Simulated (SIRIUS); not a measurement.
## AlP: 7 runs along one coordinate

System: AlP (F-43m, 2 atoms in the cell).
Method: Kohn-Sham DFT of a periodic cell, PBE, dojo-sr-pbe-0.4.1-standard, no spin polarisation (SIRIUS 7.10.0).

The 7 runs differ only in the geometry, by an even scaling of the cell at fixed fractional positions. The structure derives from an entry of the Crystallography Open Database.

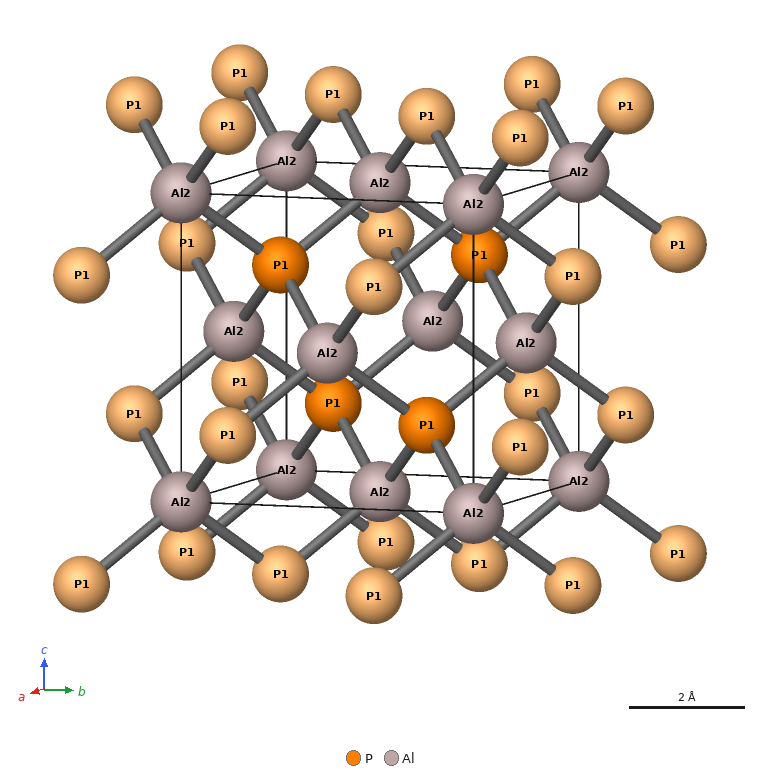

Figure 1. The structure of run 4 (ball-and-stick view of the cell 4 times as large as that of the calculation, set on its symmetry axes, seen slightly off an axis; neighbours outside the cell are drawn fainter; atoms are numbered from 1 in the order of the input).

**Input of run 4**
```
{
  "control": {
    "processing_unit": "cpu",
    "verbosity": 2,
    "num_bands_to_print": 10,
    "print_forces": true,
    "print_stress": true
  },
  "parameters": {
    "electronic_structure_method": "pseudopotential",
    "xc_functionals": ["XC_GGA_X_PBE", "XC_GGA_C_PBE"],
    "gk_cutoff": 6.7,
    "pw_cutoff": 13.4,
    "ngridk": [8, 8, 8],
    "shiftk": [0, 0, 0],
    "smearing": "fermi_dirac",
    "smearing_width": 0.0018374661,
    "num_bands": 10,
    "num_mag_dims": 0,
    "num_dft_iter": 100,
    "energy_tol": 1e-08,
    "density_tol": 1e-06
  },
  "iterative_solver": {
    "type": "davidson",
    "min_tolerance": 1e-10
  },
  "mixer": {
    "type": "anderson",
    "beta": 0.7,
    "max_history": 8
  },
  "settings": {
    "tol_ne": 1e-10
  },
  "unit_cell": {
    "lattice_vectors": [
      [0.0, 5.150448552668, 5.150448552668],
      [5.150448552668, 0.0, 5.150448552668],
      [5.150448552668, 5.150448552668, 0.0]
    ],
    "atom_coordinate_units": "lattice",
    "atom_types": ["P", "Al"],
    "atom_files": {
      "P": "P.json",
      "Al": "Al.json"
    },
    "atoms": {
      "P": [
        [0.75, 0.75, 0.75]
      ],
      "Al": [
        [0.0, 0.0, 0.0]
      ]
    }
  }
}
```

Command:
```bash
upf_to_json P.upf
upf_to_json Al.upf
OMP_NUM_THREADS=1 sirius.scf --input=sirius.json --output=out.json --task=0
```

Run 3 differs from it as follows:
```diff
-      [0.0, 5.150448552668, 5.150448552668],
-      [5.150448552668, 0.0, 5.150448552668],
-      [5.150448552668, 5.150448552668, 0.0]
+      [0.0, 5.115880742257, 5.115880742257],
+      [5.115880742257, 0.0, 5.115880742257],
+      [5.115880742257, 5.115880742257, 0.0]
```

**Results, with one run withheld**

| run | volume per atom (Å³) | free energy per atom, from the lowest run given (meV) | pressure (GPa) | gap on the mesh (eV) |
| --- | --- | --- | --- | --- |
| 1 | 19.031 | 48.42 | 9.19 | 1.44 |
| 2 | 19.436 | 28.26 | 6.80 | 1.48 |
| 3 | 19.841 | ? | ? | ? |
| 4 | 20.246 | 4.67 | 2.67 | 1.57 |
| 5 | 20.651 | 0.20 | 0.89 | 1.60 |
| 6 | 21.056 | 0.00 | −0.71 | 1.64 |
| 7 | 21.461 | 3.67 | −2.17 | 1.68 |

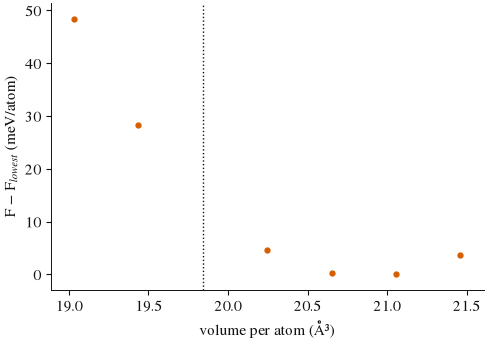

Figure 2. Free energy per atom of the runs given; the dotted line marks run 3.

Fit the runs given and predict run 3.

A cubic polynomial in V^(−2/3) (the Birch–Murnaghan form), fitted to the 6 runs given, misses them by under 0.01 meV per atom. With x = V^(−2/3) − 0.13445 Å⁻², it reads F = 4.0545 + 3525.3 x + 6.9607e+05 x² + 2.1217e+05 x³ (meV per atom). At run 3 it gives 13.86 meV per atom, and the run itself gives 13.86. The slope of the fit gives a pressure −dF/dV of 4.63 GPa there, and the run prints 4.63 GPa. The fit has its minimum at 20.872 Å³ per atom, where V d²F/dV² gives 82.5 GPa: the bulk modulus at this level, since symmetry fixes the shape and the positions. The gap on the mesh goes, without turning, from 1.44 eV in run 1 to 1.68 eV in run 7; run 3 has 1.53 eV. These are gaps of this functional on this mesh, which can miss the band edges; they aren't the measured gap.

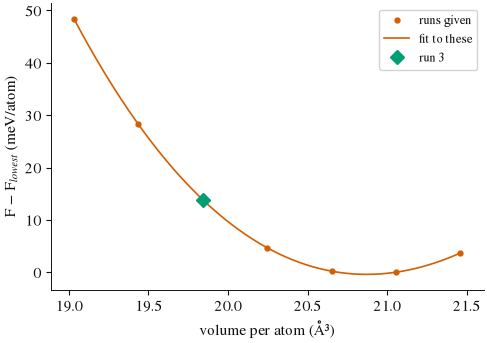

Figure 3. The fit and the withheld run.

**Some lines of the output (run 3)**
```
[...]
[find] Efermi                         :       0.22224472
[find] Total energy                   :      -9.28772599 (Ha),     -18.57545199 (Ry)
[find] band gap (eV)                  :       1.52509978
[find] Efermi                         :       0.22224459
[find] band gap (eV)                  :       1.52510035
[find] Efermi                         :       0.22224575
[find] band gap (eV)                  :       1.52509867
[find] Efermi                         :       0.22224580
[find] band gap (eV)                  :       1.52509952
[find] Efermi                         :       0.22224577
[find] band gap (eV)                  :       1.52510019
[find] band gap (eV)                  :       1.52510026
[find] Efermi                         :       0.22224574
[find] band gap (eV)                  :       1.52510027
```

Timing: 7 timed runs behind this (PBE single point; inputs of 2 atoms) needed 15 to 16 s of wall time each (median 16 s), on one thread of Arm Neoverse V1. The hosts were shared with other jobs.
